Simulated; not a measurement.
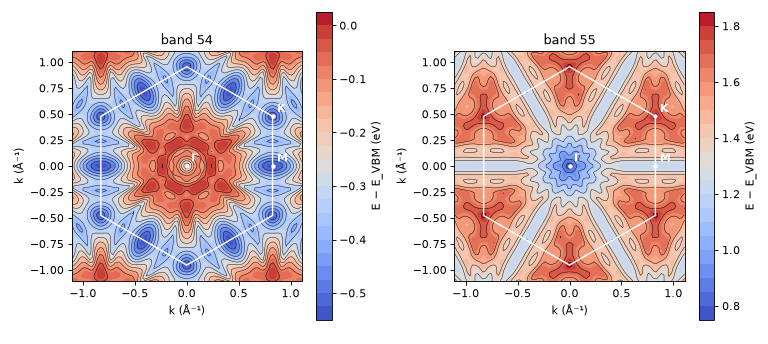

Two bands of a single layer of Sb2Te4Pb (space group of the slab cell P-3m1) over the plane of the sheet: the highest mostly filled and the lowest mostly empty one.

All numbers here come from DFT PBE, scalar-relativistic, plane waves, PAW; levels and slopes on a dense k mesh at the converged density. No spin polarisation. k mesh for the levels: 54×54×1. Cell and positions as given, without relaxation. The cell comes from a database of computed structures, not from a measurement.

Give both levels and their distance at the named points.

Answer.
```
point  lower band (eV)  upper band (eV)  distance (eV)
    Γ            −0.29             0.76           1.05
    K            −0.52             1.85           2.36
    M            −0.55             1.20           1.75
```

Where are the band edges of the whole zone?

Answer. The valence band has six equivalent maxima on the Γ–M line, principal masses 0.14 and 3.84 mₑ; the conduction band has one minimum at Γ, mass 0.097 mₑ in all directions. The gap is indirect, 0.76 eV at this level of theory, which underestimates gaps and can reorder valleys that lie close. Another valley lies within 0.05 eV of an edge.

Spin-orbit coupling, left out here, can change the gap, its kind, the place of the band edges and the masses, since the compound holds Sb, Te and Pb.

Timing: the run behind this (7 atoms in its input) took 3.9 min of wall time on 2 threads of Arm Neoverse V2, with a peak memory of 2.9 GiB. Command: `dft run input.yaml --threads 2 --pin off --max-ram 5120MiB --backend cpu --events-out ev --progress --plain --runs-dir out`. The host was shared, and the program was a development build.
